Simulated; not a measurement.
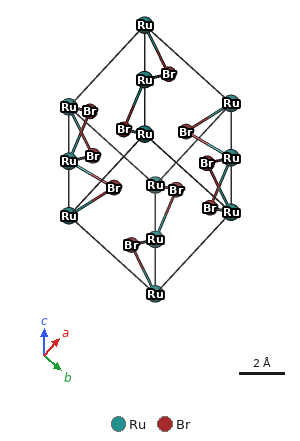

Lattice vibrations of a crystal of RuBr3, at the zone centre. A ball-and-stick model of the cell of the calculation, seen from a free direction.

Theory: DFT PBE, scalar-relativistic, plane waves, PAW.

The input:
```yaml
crystal:
  lattice:
    - [7.289268687, 0.0, 0.0]
    - [-3.6446343435, 6.3126918579, 0.0]
    - [0.0, 0.0, 5.9506249311]
  atoms:
    - { symbol: Ru, position: [0.0, 0.0, 0.0] }
    - { symbol: Ru, position: [0.0, 0.0, 0.5] }
    - { symbol: Br, position: [0.2773335529, 0.2773335529, 0.25] }
    - { symbol: Br, position: [0.0, 0.2773335529, 0.75] }
    - { symbol: Br, position: [0.7226664471, 0.0, 0.25] }
    - { symbol: Br, position: [0.7226664471, 0.7226664471, 0.75] }
    - { symbol: Br, position: [0.0, 0.7226664471, 0.25] }
    - { symbol: Br, position: [0.2773335529, 0.0, 0.75] }
basis:
  ecutwfc: 420
kpoints:
  mp_grid: { grid: [6, 6, 6] }
hamiltonian:
  xc: pbe
scf:
  occupations: { method: fermi_dirac, width: 0.15 }
output:
  eigenvalues: true
phonons:
  method: dfpt
  eigenvectors: true
```

Launched with:
```bash
dft run input.yaml --threads 1 --pin off --max-ram 2560MiB --backend cpu --events-out ev --progress --plain --runs-dir out
```

The frequencies depend somewhat on the k-mesh and the smearing.

Question: Give the spectrum at this point.

Answer: The calculation's cell holds 8 atoms, so there are 21 optical modes, in 14 levels. The optical modes span A₂g + 2B₁u + 2E₂g + B₂u + 2E₂u + 2E₁u + E₁g + B₂g + A₁g + A₂u. The lowest is so near zero that its sign isn't certain.

```csv
level,symmetry,frequency (cm⁻¹),activity
1,A₂g,8i,silent
2,B₁u,80,silent
3,E₂g,82,Raman-active
4,B₂u,90,silent
5,E₂u,107,silent
6,E₁u,107,infrared-active
7,E₁g,142,Raman-active
8,B₂g,169,silent
9,E₂g,177,Raman-active
10,A₁g,207,Raman-active
11,E₂u,209,silent
12,A₂u,216,infrared-active
13,B₁u,232,silent
14,E₁u,234,infrared-active
```

In this calculation the crystal has no gap, so free carriers would screen its infrared response.

The modes drawn as arrows (one member of each degenerate set), 6 of the levels:

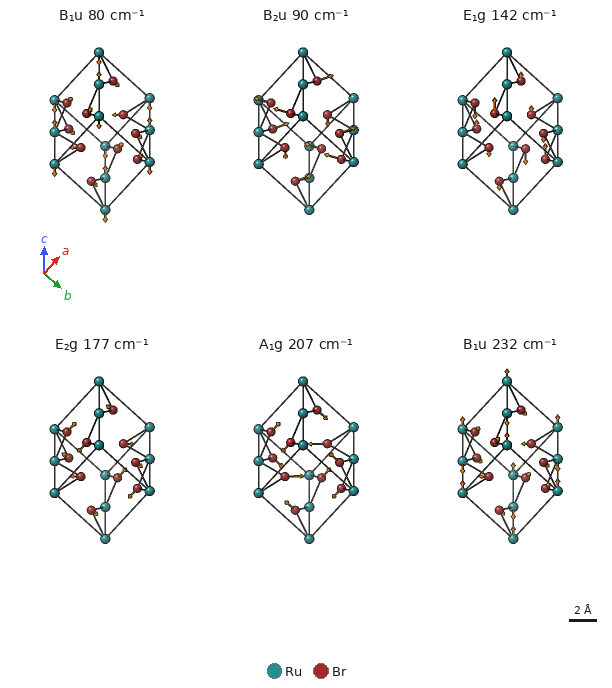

Time and hardware: the PBE phonon run behind this took 17 min on one thread of Intel Xeon Platinum 8488C (Sapphire Rapids), with a peak memory of 1.8 GiB. The host was shared, so the time is rough. The program was a development build.
